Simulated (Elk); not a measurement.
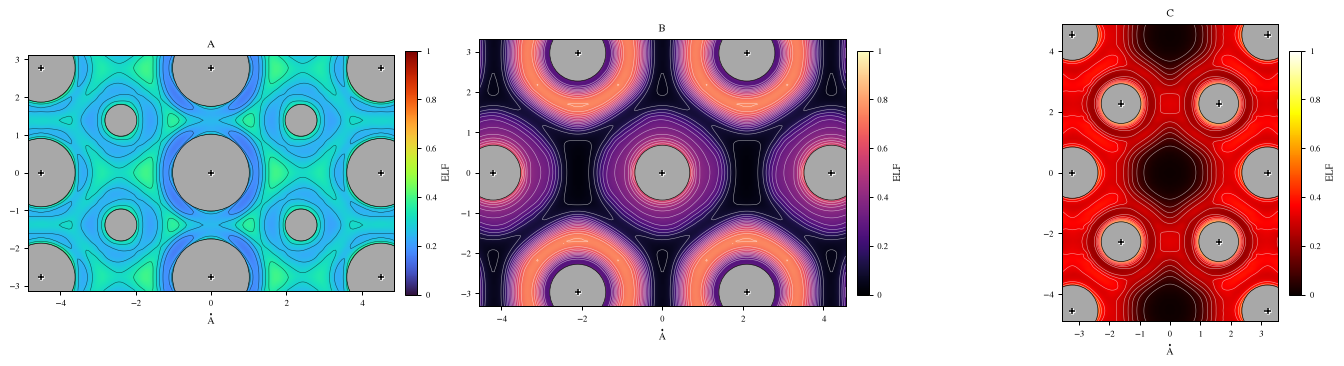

The electron localisation function of 3 systems, each on a plane through atoms (crosses mark nuclei in the plane; grey discs cover the cores).

Level of theory: Kohn-Sham DFT of a periodic cell, PBEsol, APW+lo converged (Elk 11.2.3 (patched build)).

System 1: TlI, the (011̄) plane of the conventional cell. Space group Pm-3m.

System 2: NbRu₃, the (11̄0) plane of the conventional cell. Space group P-6m2; a structure from a database of computed crystals, not necessarily the ambient phase.

```xyz
4
Lattice="2.7751 0.0000 0.0000 -1.3875 2.4033 0.0000 0.0000 0.0000 9.0133" Properties=species:S:1:pos:R:3 pbc="T T T"
Ru    0.0000    1.6022    2.1189
Ru    0.0000    1.6022    6.8943
Ru    0.0000    0.0000    0.0000
Nb    0.0000    0.0000    4.5066
```

System 3: Sn₂Pt, the (110) plane of the conventional cell. Space group Fm-3m.

```
Pt Sn
1.0
     6.42500    0.00000    0.00000
     0.00000    6.42500    0.00000
     0.00000    0.00000    6.42500
Pt Sn
4 8
Direct
  0.00000 0.00000 0.00000
  0.50000 0.50000 0.00000
  0.50000 0.00000 0.50000
  0.00000 0.50000 0.50000
  0.75000 0.25000 0.25000
  0.25000 0.75000 0.25000
  0.25000 0.25000 0.75000
  0.75000 0.75000 0.75000
  0.25000 0.25000 0.25000
  0.75000 0.75000 0.25000
  0.75000 0.25000 0.75000
  0.25000 0.75000 0.75000
```

Which map belongs to which system?

Answer. Panel A is system 2, NbRu₃: the plane holds Ru and Nb. Nb–Nb (2.78 Å): the ELF is about 0.25 at the midpoint: no localised pair shows between them. Panel B is system 1, TlI: the plane holds Tl and I. Tl–I (3.64 Å): the ELF peaks at about 0.75 in the valence shell of I, 1.3 Å from its nucleus, and drops to about 0.10 between the two atoms. Panel C is system 3, Sn₂Pt: the plane holds Pt and Sn. Sn–Pt (2.78 Å): the ELF is about 0.40 at the midpoint; no localised pair shows between them.

Time and hardware: 3 timed runs behind this (PBEsol single point; inputs of 2 to 4 atoms) needed 44 s to 10 min of wall time each, on 4 threads of various Arm Neoverse and Intel Xeon processors. Launch command: `OMP_NUM_THREADS=4 elk`. The hosts were shared with other jobs, which can slow a run.
